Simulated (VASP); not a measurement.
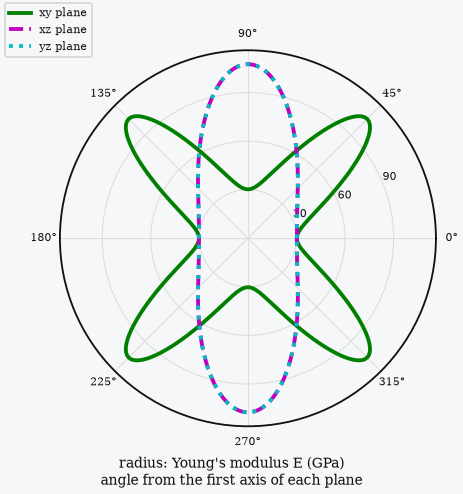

Plotted: Young's modulus as a function of direction in the xy, xz and yz planes.

Method: plane-wave DFT, no spin polarisation; elastic constants in Voigt order on the axes of the given cell (VASP 6.6.1). Level: PBEsol.

For which of these solids was it computed?
A. SrSnP, P4/nmm (No. 129), 27.7 Å³/atom
B. CaO, Fm-3m (No. 225), 13.6 Å³/atom
C. HfN, Pm-3m (No. 221), 10.9 Å³/atom

Answer. A, SrSnP: E along x, y, z: 30.2, 30.2, 108 GPa. The others give: CaO, E along x, y, z: 207, 207, 207 GPa; HfN, E along x, y, z: 504, 504, 504 GPa.

Time and hardware: 3 timed runs behind this (PBEsol elastic-constant) took 5.2 to 38 min of wall time each, on 1 to 2 MPI ranks of Intel Xeon 6975P-C (Granite Rapids) or Intel Xeon Platinum 8559C (Emerald Rapids). Shared hosts.
